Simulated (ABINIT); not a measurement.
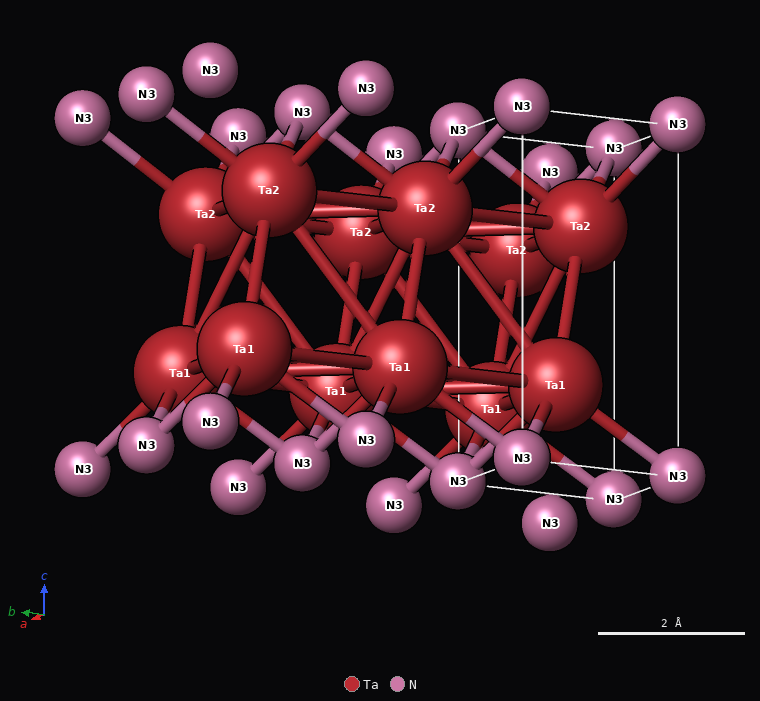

Figure 1. The structure as given in the input (ball-and-stick view of the cell of the calculation, repeated 2 × 3 × 1, seen at an oblique angle; atoms are numbered from 1 in the order of the input). Near neighbours in the crystal (not all of them lie inside the picture): Ta has 3 N at 2.12 to 2.26 Å and 12 Ta at 2.94 to 3.11 Å; N has 6 Ta at 2.12 to 2.26 Å.

**Ta2N: single-point calculation**

- system: Ta2N (P1, 3 atoms in the cell)
- method: Kohn-Sham DFT of a periodic cell, PBE, JTH PAW PBE v2.0, no spin polarisation (ABINIT 10.8.3)

The structure derives from a Materials Project entry.

## The program's output
```
.Version 10.8.3 of ABINIT
 Symmetries : space group P1 (#  1); Bravais aP (primitive triclinic)
================================================================================
 Values of the parameters that define the memory need of the present run
     intxc =       0    ionmov =       0      iscf =      17    lmnmax =      18
     lnmax =       6     mgfft =      45  mpssoang =       3    mqgrid =    3001
     natom =       3  nloc_mem =       2    nspden =       1   nspinor =       1
    nsppol =       1      nsym =       1    n1xccc =       1    ntypat =       2
    occopt =       3   xclevel =       2
       mpw =        1764          nfft =       40500          nkpt =         304
 PAW method is used; the additional fine FFT grid is defined by:
   mgfftf=        60    nfftf =     96000
================================================================================
================================================================================

--------------------------------------------------------------------------------
------------- Echo of variables that govern the present computation ------------
--------------------------------------------------------------------------------
 -outvars: echo values of preprocessed input variables --------
            acell      5.8824557142E+00  5.8824557140E+00  9.2026657667E+00 Bohr
              amu      1.80947900E+02  1.40067400E+01
          chkprim           0
      chksymtnons           0
             ecut      2.60000000E+01 Hartree
           enunit           1
                       outvar_i_n : Printing only first  50 k-points.
              ixc          11
                       outvar_i_n : Printing only first  50 k-points.
         kptrlatt       10    0    0      0   10    0      0    0    6
          kptrlen      5.52159946E+01
            natom           3
            nband          20
            ngfft          30      30      45
          ngfftdg          40      40      60
             nkpt         304
            nstep         100
             nsym           1
           ntypat           2
                       prtocc : prtvol=0, do not print more k-points.
           occopt           3
        pawecutdg      4.80000000E+01 Hartree
         pawxcdev           0
           prtden           0
        prtebands           0
           prteig           0
            prtwf           0
            rprim      1.0000000000E+00  0.0000000000E+00  0.0000000000E+00
                      -5.0000000000E-01  8.6602540380E-01  0.0000000000E+00
                       0.0000000000E+00  0.0000000000E+00  1.0000000000E+00
          spgroup           1
           tolsym      1.00000000E-06
           tolvrs      1.00000000E-09
           tsmear      1.83747000E-03 Hartree
            typat      1  1  2
           useylm           1
                       outvars : Printing only first  50 k-points.
           xangst     -6.5650249155E-03  1.7615116194E+00  1.2237569536E+00
                       1.6173603466E+00  9.2258680425E-01  3.6193193970E+00
                      -1.4308267917E-02  1.5859492224E-02  1.9269960816E-02
            xcart     -1.2406099100E-02  3.3287745283E+00  2.3125654869E+00
                       3.0563681020E+00  1.7434363874E+00  6.8395224225E+00
                      -2.7038707700E-02  2.9970096800E-02  3.6414948400E-02
             xred      3.2460299977E-01  6.5342399956E-01  2.5129299982E-01
                       6.9068799953E-01  3.4222899976E-01  7.4321099949E-01
                      -1.6550000065E-03  5.8829999905E-03  3.9569999958E-03
            znucl       73.00000    7.00000

================================================================================

 chkinp: Checking input parameters for consistency.

================================================================================
== DATASET  1 ==================================================================

--- !DatasetInfo
iteration_state: {dtset: 1, }
dimensions: {natom: 3, nkpt: 304, mband: 20, nsppol: 1, nspinor: 1, nspden: 1, mpw: 1764, }
cutoff_energies: {ecut:  26.0, pawecutdg:  48.0, }
electrons: {nelect:   3.10000000E+01, charge:   0.00000000E+00, occopt:   3.00000000E+00, tsmear:   1.83747000E-03, }
meta: {optdriver: 0, ionmov: 0, optcell: 0, iscf: 17, paral_kgb: 0, }
...

 Exchange-correlation functional for the present dataset will be:
  GGA: Perdew-Burke-Ernzerhof functional - ixc=11
  J.P.Perdew, K.Burke, M.Ernzerhof, PRL 77, 3865 (1996)

 Real(R)+Recip(G) space primitive vectors, cartesian coordinates (Bohr,Bohr^-1):
 R(1)=  5.8824557  0.0000000  0.0000000  G(1)=  0.1699970  0.0981478  0.0000000
 R(2)= -2.9412279  5.0943561  0.0000000  G(2)=  0.0000000  0.1962957  0.0000000
 R(3)=  0.0000000  0.0000000  9.2026658  G(3)=  0.0000000  0.0000000  0.1086642
 Unit cell volume ucvol=  2.7577927E+02 bohr^3
 Angles (23,13,12)=  9.00000000E+01  9.00000000E+01  1.20000000E+02 degrees

 Coarse grid specifications (used for wave-functions):

 getcut: wavevector=  0.0000  0.0000  0.0000  ngfft=  30  30  45
         ecut(hartree)=     26.000   => boxcut(ratio)=   2.08299

 Fine grid specifications (used for densities):

 getcut: wavevector=  0.0000  0.0000  0.0000  ngfft=  40  40  60
         ecut(hartree)=     48.000   => boxcut(ratio)=   2.09051

--- Pseudopotential description ------------------------------------------------
- pspini: atom type   1  psp file is ./Ta.GGA_PBE-JTH.xml
 Pseudopotential format is: paw10
 basis_size (lnmax)=  6 (lmn_size= 18), orbitals=   0   0   1   1   2   2
 Spheres core radius: rc_sph= 2.41973345
 Shapefunction is SIN type: shapef(r)=[sin(pi*r/rshp)/(pi*r/rshp)]**2
 Radius for shape functions =  2.11065461
 Compensation charge density is not taken into account in XC energy/potential

- pspini: atom type   2  psp file is ./N.GGA_PBE-JTH.xml
 Pseudopotential format is: paw10
 basis_size (lnmax)=  4 (lmn_size=  8), orbitals=   0   0   1   1
 Spheres core radius: rc_sph= 1.20497474
 Shapefunction is SIN type: shapef(r)=[sin(pi*r/rshp)/(pi*r/rshp)]**2
 Radius for shape functions =  1.00243812
 Compensation charge density is not taken into account in XC energy/potential

   4.86425833E+03                                ecore*ucvol(ha*bohr**3)
--------------------------------------------------------------------------------

================================================================================

--- !BeginCycle
iteration_state: {dtset: 1, }
solver: {iscf: 17, nstep: 100, nline: 4, wfoptalg: 10, }
tolerances: {tolvrs: 1.00E-09, }
...

     iter   Etot(hartree)      deltaE(h)  residm     nres2
 ETOT  1  -122.30790092340    -1.223E+02 1.453E+01 2.387E+01
 ETOT  2  -128.41169966939    -6.104E+00 2.334E-01 1.543E+02
 ETOT  3  -128.18386752996     2.278E-01 1.134E-01 6.036E+01
 ETOT  4  -128.08203490476     1.018E-01 3.570E-02 8.967E+00
 ETOT  5  -128.10994045545    -2.791E-02 1.863E-02 2.226E+01
 ETOT  6  -128.05704137503     5.290E-02 1.413E-02 3.873E+00
 ETOT  7  -128.06057560627    -3.534E-03 9.268E-03 1.704E-01
 ETOT  8  -128.06067349319    -9.789E-05 4.200E-03 9.151E-02
 ETOT  9  -128.06068224867    -8.755E-06 4.136E-03 6.582E-02
 ETOT 10  -128.06058240395     9.984E-05 5.121E-03 6.043E-03
 ETOT 11  -128.06058921088    -6.807E-06 3.169E-03 4.610E-03
 ETOT 12  -128.06058515321     4.058E-06 2.620E-03 1.562E-03
 ETOT 13  -128.06058352446     1.629E-06 1.133E-03 2.212E-04
 ETOT 14  -128.06058332712     1.973E-07 8.079E-04 5.850E-06
 ETOT 15  -128.06058332793    -8.062E-10 6.678E-04 1.149E-06
 ETOT 16  -128.06058332735     5.773E-10 6.862E-04 4.278E-07
 ETOT 17  -128.06058332682     5.310E-10 4.150E-04 7.537E-08
 ETOT 18  -128.06058332684    -2.171E-11 5.201E-04 3.649E-09
 ETOT 19  -128.06058332684     9.095E-13 2.803E-04 5.016E-10

 At SCF step   19       nres2   =  5.02E-10 < tolvrs=  1.00E-09 =>converged.

 Cartesian components of stress tensor (hartree/bohr^3)
  sigma(1 1)=  3.65771866E-05  sigma(3 2)= -4.03472199E-05
  sigma(2 2)=  2.86064348E-05  sigma(3 1)= -3.41976874E-05
  sigma(3 3)=  6.11505542E-06  sigma(2 1)= -3.19546325E-06

--- !ResultsGS
iteration_state: {dtset: 1, }
comment   : Summary of ground state results
lattice_vectors:
- [  5.8824557,   0.0000000,   0.0000000, ]
- [ -2.9412279,   5.0943561,   0.0000000, ]
- [  0.0000000,   0.0000000,   9.2026658, ]
lattice_lengths: [   5.88246,    5.88246,    9.20267, ]
lattice_angles: [ 90.000,  90.000, 120.000, ] # degrees, (23, 13, 12)
lattice_volume:   2.7577927E+02
convergence: {deltae:  9.095E-13, res2:  5.016E-10, residm:  2.803E-04, diffor: null, }
etotal    :  -1.28060583E+02
entropy   :   0.00000000E+00
fermie    :   1.40557422E-01
cartesian_stress_tensor: # hartree/bohr^3
- [  3.65771866E-05,  -3.19546325E-06,  -3.41976874E-05, ]
- [ -3.19546325E-06,   2.86064348E-05,  -4.03472199E-05, ]
- [ -3.41976874E-05,  -4.03472199E-05,   6.11505542E-06, ]
pressure_GPa:  -6.9923E-01
xred      :
- [  3.2460E-01,   6.5342E-01,   2.5129E-01, Ta]
- [  6.9069E-01,   3.4223E-01,   7.4321E-01, Ta]
- [ -1.6550E-03,   5.8830E-03,   3.9570E-03,  N]
cartesian_forces: # hartree/bohr
- [ -1.05943944E-03,   7.35455741E-03,   6.59226331E-03, ]
- [ -8.65389050E-03,   1.35070751E-04,   2.48626471E-03, ]
- [  9.71332993E-03,  -7.48962816E-03,  -9.07852802E-03, ]
force_length_stats: {min:   9.00497513E-03, max:   1.52598486E-02, mean:   1.13993647E-02, }
...

 Integrated electronic density in atomic spheres:
 ------------------------------------------------
 Atom  Sphere_radius  Integrated_density
    1        2.41973         10.63466665
    2        2.41973         10.60601824
    3        1.20497          2.57576530

================================================================================

 ----iterations are completed or convergence reached----

 Mean square residual over all n,k,spin=   99.868E-08; max=  28.029E-05
 reduced coordinates (array xred) for    3 atoms
       0.324602999770      0.653423999561      0.251292999824
       0.690687999527      0.342228999756      0.743210999495
      -0.001655000006      0.005882999990      0.003956999996
 rms dE/dt=  5.1491E-02; max dE/dt=  8.3091E-02; dE/dt below (all hartree)
    1       0.006236695195     -0.040533936316     -0.061121999434
    2       0.050910717243     -0.026092311529     -0.023335866644
    3      -0.057133643539      0.066772800172      0.083091055473

 cartesian coordinates (angstrom) at end:
    1     -0.00656502491547     1.76151161941571     1.22375695355807
    2      1.61736034661202     0.92258680424524     3.61931939699169
    3     -0.01430826791740     0.01585949222436     0.01926996081642

 cartesian forces (hartree/bohr) at end:
    1     -0.00105943943565     0.00735455741314     0.00659226331117
    2     -0.00865389049796     0.00013507075069     0.00248626470729
    3      0.00971332993362    -0.00748962816382    -0.00907852801846
 frms,max,avg= 6.7710365E-03 9.7133299E-03  -7.802E-07 -1.004E-05  4.951E-05 h/b

 cartesian forces (eV/Angstrom) at end:
    1     -0.05447856618405     0.37818654781329     0.33898780903833
    2     -0.44500094142085     0.00694561726052     0.12784887162922
    3      0.49947950760490    -0.38513216507380    -0.46683668066756
 frms,max,avg= 3.4818070E-01 4.9947951E-01  -4.012E-05 -5.163E-04  2.546E-03 e/A
 length scales=  5.882455714221  5.882455714032  9.202665766717 bohr
              =  3.112861506000  3.112861505900  4.869841000000 angstroms
 Fermi (or HOMO) energy (eV) =   3.82476   Average Vxc (eV)= -12.79975
 Eigenvalues (   eV  ) for nkpt= 304  k points:
 kpt#   1, nband= 20, wtk=  0.00167, kpt=  0.0000  0.0000  0.0000 (reduced coord)
 -64.86781  -64.79071  -31.86873  -31.16376  -31.14308  -31.04808  -31.00843  -30.90606
 -13.61802   -4.58402   -2.30451   -2.21200   -1.15268    3.03729    3.46549    3.71161
   3.87980    4.20718    4.33675    4.82797
 prteigrs : prtvol=0 or 1, do not print more k-points.

--- !EnergyTerms
iteration_state     : {dtset: 1, }
comment             : Components of total free energy in Hartree
kinetic             :  1.78467742380996E+01
hartree             :  1.75367484950717E+01
xc                  : -1.90507371034359E+01
Ewald energy        : -1.08394959995829E+02
psp_core            :  1.76382306865449E+01
local_psp           : -2.24122807740069E+01
PAW spherical_terms : -3.12239658111196E+01
internal            : -1.28060190264675E+02
'-kT*entropy'       : -3.95661141572452E-04
total_energy        : -1.28060585925816E+02
total_energy_eV     : -3.48470606651403E+03
...

--- !EnergyTermsDC
iteration_state     : {dtset: 1, }
comment             : '"Double-counting" decomposition of free energy'
band_energy         : -2.46374359924248E+01
Ewald energy        : -1.08394959995829E+02
psp_core            :  1.76382306865449E+01
xc_dc               : -2.53384301132047E+01
PAW spherical_terms :  1.26724077492149E+01
internal            : -1.28060187665698E+02
'-kT*entropy'       : -3.95661141572452E-04
total_energy_dc     : -1.28060583326840E+02
total_energy_dc_eV  : -3.48470599579228E+03
...

--- !EnergyTermsWithPAWCore
iteration_state     : {dtset: 1, }
comment             : 'Components of total free energy, including PAW core contributions'
Total energy        : -3.12646826029819E+04
Total energy DC     : -3.12646826003829E+04
Total energy (eV)   : -8.50755354167742E+05
Total energy DC (eV): -8.50755354097020E+05
...

 Cartesian components of stress tensor (hartree/bohr^3)
  sigma(1 1)=  3.65771866E-05  sigma(3 2)= -4.03472199E-05
  sigma(2 2)=  2.86064348E-05  sigma(3 1)= -3.41976874E-05
  sigma(3 3)=  6.11505542E-06  sigma(2 1)= -3.19546325E-06

-Cartesian components of stress tensor (GPa)         [Pressure= -6.9923E-01 GPa]
- sigma(1 1)=  1.07613798E+00  sigma(3 2)= -1.18705619E+00
- sigma(2 2)=  8.41630370E-01  sigma(3 1)= -1.00613070E+00
- sigma(3 3)=  1.79911142E-01  sigma(2 1)= -9.40137747E-02

== END DATASET(S) ==============================================================
================================================================================

 -outvars: echo values of variables after computation  --------
            acell      5.8824557142E+00  5.8824557140E+00  9.2026657667E+00 Bohr
           etotal     -1.2806058333E+02
            fcart     -1.0594394357E-03  7.3545574131E-03  6.5922633112E-03
                      -8.6538904980E-03  1.3507075069E-04  2.4862647073E-03
                       9.7133299336E-03 -7.4896281638E-03 -9.0785280185E-03
            rprim      1.0000000000E+00  0.0000000000E+00  0.0000000000E+00
                      -5.0000000000E-01  8.6602540380E-01  0.0000000000E+00
                       0.0000000000E+00  0.0000000000E+00  1.0000000000E+00
           strten      3.6577186582E-05  2.8606434826E-05  6.1150554183E-06
                      -4.0347219886E-05 -3.4197687441E-05 -3.1954632513E-06
           xangst     -6.5650249155E-03  1.7615116194E+00  1.2237569536E+00
                       1.6173603466E+00  9.2258680425E-01  3.6193193970E+00
                      -1.4308267917E-02  1.5859492224E-02  1.9269960816E-02
             xred      3.2460299977E-01  6.5342399956E-01  2.5129299982E-01
                       6.9068799953E-01  3.4222899976E-01  7.4321099949E-01
                      -1.6550000065E-03  5.8829999905E-03  3.9569999958E-03
 Calculation completed.
```

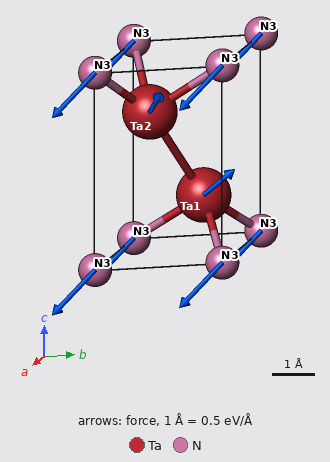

Figure 2. Forces on the atoms as blue arrows (ball-and-stick view of the cell of the calculation, seen slightly off an axis; atoms are numbered from 1 in the order of the input). The largest act on N3 (0.78 eV/Å); Ta1 (0.51 eV/Å); Ta2 (0.46 eV/Å). The geometry is not a stationary point of this energy.

This output came from the following input.

## Input file
```
# Pseudopotentials
pp_dirpath "./"
pseudos "Ta.GGA_PBE-JTH.xml, N.GGA_PBE-JTH.xml"

# Structure
acell 3.112861506 3.1128615059 4.869841 Angstrom
rprim
     1.0000000000     0.0000000000     0.0000000000
    -0.5000000000     0.8660254038     0.0000000000
     0.0000000000     0.0000000000     1.0000000000
ntypat 2
znucl 73 7
natom 3
typat 1 1 2
xcart
    -0.0124060991     3.3287745283     2.3125654869
     3.0563681020     1.7434363874     6.8395224225
    -0.0270387077     0.0299700968     0.0364149484
chkprim 0
chksymtnons 0
tolsym 1.0e-6

# Plane-wave basis
ecut 26.0
pawecutdg 48.0

# k points
kptopt 1
ngkpt 10 10 6
nshiftk 1
shiftk 0.0 0.0 0.0

# Exchange and correlation
ixc 11

# Bands and occupations
nband 20
occopt 3
tsmear 0.00183747

# SCF cycle
nstep 100
tolvrs 1.0e-9

# Output
iomode 3
prtwf 0
prtden 0
prteig 0
prtebands 0
enunit 1
```

Run as:
```bash
abinit run.abi > log 2>&1
```

## Summary

```json
{"quantity": "outcome", "value": "converged"}
{"quantity": "space group (tolerance 0.01 Å)", "value": "P1 (1)"}
{"quantity": "electrons treated", "value": "31"}
{"quantity": "free energy", "value": "−3484.7060 eV"}
{"quantity": "Fermi energy", "value": "3.825 eV"}
{"quantity": "gap on the k-point mesh", "value": "none (metallic)"}
{"quantity": "pressure", "value": "−0.70 GPa"}
{"quantity": "largest force (length of the vector)", "value": "0.785 eV/Å"}
{"quantity": "hardware", "value": "1 thread of Arm Neoverse V1, 24 GiB of memory available, shared host"}
{"quantity": "wall time", "value": "9.5 min"}
{"quantity": "peak memory", "value": "0.42 GiB"}
```

Spin–orbit coupling is left out, which matters for Ta. The cell holds an odd number of electrons but the run has no spin polarisation.
